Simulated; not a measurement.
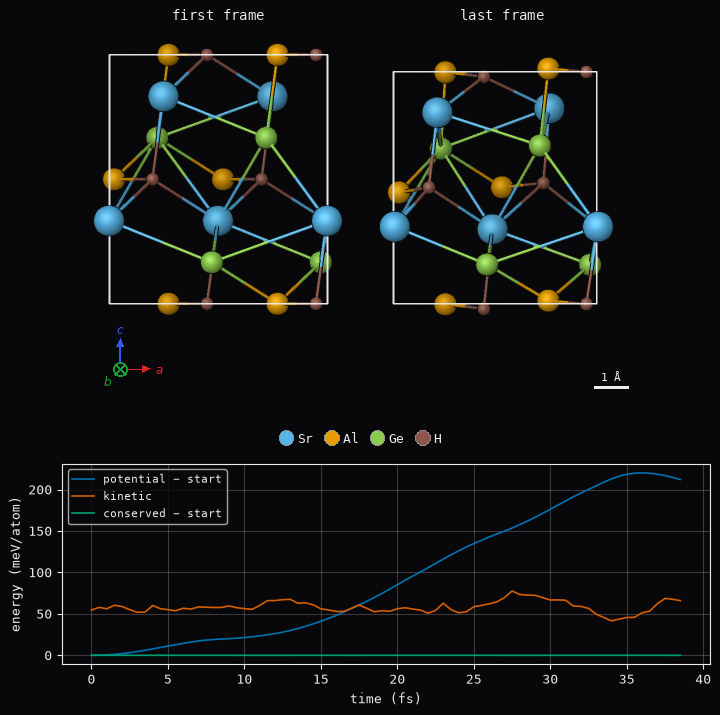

Molecular dynamics of a 16-atom cell of SrAlGeH (set up in P3m1), 38 fs long. The picture is a ball-and-stick view of the simulation cell, seen along the b axis. Bonds to atoms that aren't drawn are left out.

Computed with an electronic-structure code, DFT PBE, scalar-relativistic, plane waves, PAW. Run with plane-wave cutoff 420 eV; k-point mesh 2 × 2 × 2; Fermi-Dirac smearing 0.0388 eV; volume 1.01 times that of the reference cell; Langevin thermostat and barostat (NPT); set temperature 450 K; time step 0.5 fs; friction 0.05 per fs; target pressure 10 GPa.

Input
```yaml
crystal:
  lattice:
    - [2.1399812961, 3.706556332, -4.9837706727]
    - [2.1399812961, 3.706556332, 4.9837706727]
    - [6.4199438882, -3.706556332, 0.0]
  atoms:
    - { symbol: Sr, position: [0.2476995, 0.2523005, 0.8333333333] }
    - { symbol: Sr, position: [0.4976995, 0.5023005, 0.3333333333] }
    - { symbol: Sr, position: [0.7476995, 0.7523005, 0.8333333333] }
    - { symbol: Sr, position: [0.9976995, 0.0023005, 0.3333333333] }
    - { symbol: Al, position: [0.7709755, 0.2290245, 0.0] }
    - { symbol: Al, position: [0.0209755, 0.4790245, 0.5] }
    - { symbol: Al, position: [0.2709755, 0.7290245, 0.0] }
    - { symbol: Al, position: [0.5209755, 0.9790245, 0.5] }
    - { symbol: Ge, position: [0.969352, 0.530648, 0.1666666667] }
    - { symbol: Ge, position: [0.219352, 0.780648, 0.6666666667] }
    - { symbol: Ge, position: [0.469352, 0.030648, 0.1666666667] }
    - { symbol: Ge, position: [0.719352, 0.280648, 0.6666666667] }
    - { symbol: H, position: [0.947374, 0.052626, 0.0] }
    - { symbol: H, position: [0.197374, 0.302626, 0.5] }
    - { symbol: H, position: [0.447374, 0.552626, 0.0] }
    - { symbol: H, position: [0.697374, 0.802626, 0.5] }
basis:
  ecutwfc: 420
kpoints:
  mp_grid: { grid: [2, 2, 2], shift: [0.5, 0.5, 0.5] }
hamiltonian:
  xc: pbe
scf:
  occupations: { method: fermi_dirac, width: 0.0388 }
  lower_state_search: "off"
  convergence: { dr2_threshold: 1.0e-07 }
output:
  forces: true
  stress: true
md:
  timestep: 0.5
  n_steps: 77
  ensemble: npt_langevin
  temperature: 450.0
  initial_velocities: maxwell_boltzmann
  seed: 23394
  friction: 0.05
  pressure: 10.0
```

Command:
```bash
dft run input.yaml --threads 4 --pin off --max-ram 5120MiB --backend cpu --events-out ev --progress --plain --runs-dir out
```

**Check the integration.**

The conserved quantity stays between −0.035 and 0.026 meV per atom of its start. A straight-line fit has a slope that amounts to +0.0065 meV per atom over 38 fs (under 0.1 % of the mean kinetic energy), and the ripple about it is 0.2 % of the kinetic energy's fluctuation. With a drift under 2 % and a ripple under 7 %, the integration is accurate. The mean temperature in the second half is 457 K (standard deviation 69 K). The potential energy still changes at the end, so equilibrium isn't shown. The potential energy in the second half lies on average 164 meV per atom above the first frame. The mean pressure there is 14.7 GPa. The volume ends −19.0 % from the start.

The run took about 4 core-minutes on a shared host.
